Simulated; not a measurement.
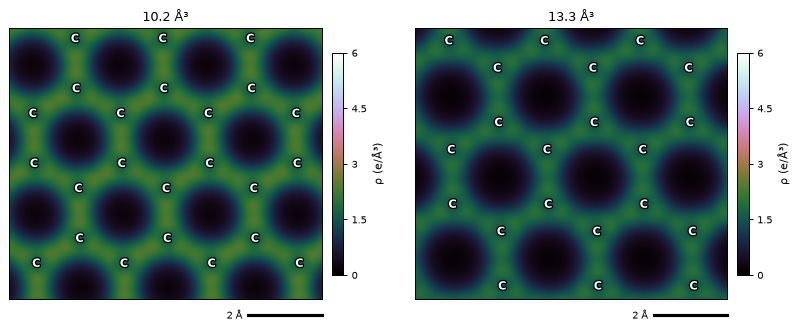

C. The valence electron density of cells scaled evenly to different volumes (given per atom above each panel), on the (001) plane of each (indices in the axes of the cell below), at one length scale and on one colour scale.

A point of a scan over the structure, not its minimum; a cell that goes back to a database of computed crystals (as listed there, or changed since), not necessarily the ambient phase; PAW files of the earlier set (soft_1).

These are results of DFT PBE, scalar-relativistic, plane waves, PAW, not measurements.

The density is the valence pseudo-density of a PAW calculation; it isn't the true density close to the nuclei.

The largest cell:

```
C
1.0
     1.27293   -2.26451    0.00000
     1.27293    2.26451    0.00000
     0.00000    0.00000    9.23067
C
4
Cartesian
  1.2729 1.8871 6.9258
  1.2729 -0.3774 2.3049
  1.2729 -1.8871 2.3049
  1.2729 0.3774 6.9258
```

| volume (Å³/atom) | C–C contact in the plane (Å) | ρ at its midpoint (e/Å³) | pressure (GPa) | 
| --- | --- | --- | --- |
| 10.25 | 1.356 | 2.323 | 33.1 | 
| 10.86 | 1.383 | ? | ? | 
| 13.30 | 1.480 | 1.809 | −22.0 | 

Q: What values belong in the row with question marks?

A: Over the known rows ln ρ falls by 2.02 per Å of C–C distance (the line through the two), which gives 2.200 e/Å³ at 1.383 Å; the calculation gives 2.202 e/Å³. For the pressure, a straight line in volume between the neighbouring rows gives 22.1 GPa; the calculation gives 16.2, lower because pressure rises ever faster on compression.

Run times: 3 timed runs behind this (PBE single point; inputs of 4 atoms) took 16 to 20 s of wall time each, on 2 threads of Arm Neoverse V1. Launch command: `dft run input.yaml --threads 2 --pin off --max-ram 4096MiB --backend cpu --events-out ev --progress --plain --runs-dir out`. The hosts were shared, and the program was a development build.
